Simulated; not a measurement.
Read the following structure.

```
Al Ga N
1.0
     4.37745    0.13269   -0.08728
     0.13269    4.34768   -0.05016
    -0.08728   -0.05016    4.38624
Al Ga N
3 1 4
Direct
  0.52975 0.46383 0.01123
  0.49674 0.96813 0.51864
  0.01031 0.48695 0.49787
  0.00000 0.00000 0.00000
  0.78381 0.71419 0.26633
  0.74873 0.23529 0.75105
  0.27846 0.74020 0.73354
  0.27072 0.19570 0.27216
```

Say what kind of structure these coordinates give.

Answer. Formula: Al₃GaN₄. Apart from translations it has no symmetry (space group P1). The cell has 8 atoms, namely 3 Al, 1 Ga, 4 N. The polyhedra are AlN4 tetrahedra and GaN4 tetrahedra; they share corners. Around each Al lie four N in a distorted tetrahedral arrangement at 1.69 to 2.07 Å. About every Ga there are four N in a distorted tetrahedral arrangement at 1.81 to 2.03 Å. The neighbours of N are three Al and one Ga in a distorted tetrahedral arrangement (1.69 to 2.07 Å to Al, 1.81 to 2.03 Å to Ga). The bonds build a three-dimensional framework.

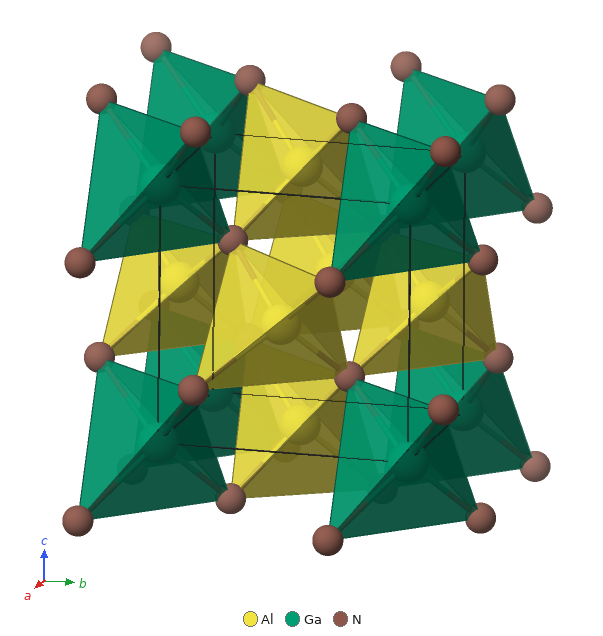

Crystal structure, polyhedral style, seen slightly off an axis. Atoms at the boundary of the unit cell (the box) are drawn once for each face, edge or corner they touch. Some neighbours outside the box are added.

The cell started as a structure listed in the Materials Project. The cell was then strained or its atoms displaced on purpose. It was run through an electronic-structure code as a DFT input.

At this level of theory the cell isn't at rest (compressed, at 12 GPa and force components up to 3.8 eV/Å), so its distances can differ from those at equilibrium, the more so the softer the solid.

Timing: the r2SCAN single point behind this (8 atoms in its input) needed 45 s of wall time on 2 threads of Intel Xeon at 2.5 GHz (Skylake/Cascade Lake), with a peak memory of 0.64 GiB. Launch command: `dft run input.yaml --threads 2 --pin off --max-ram 5120MiB --backend cpu --events-out ev --progress --plain --runs-dir out`. The host was shared, and the program was a development build.
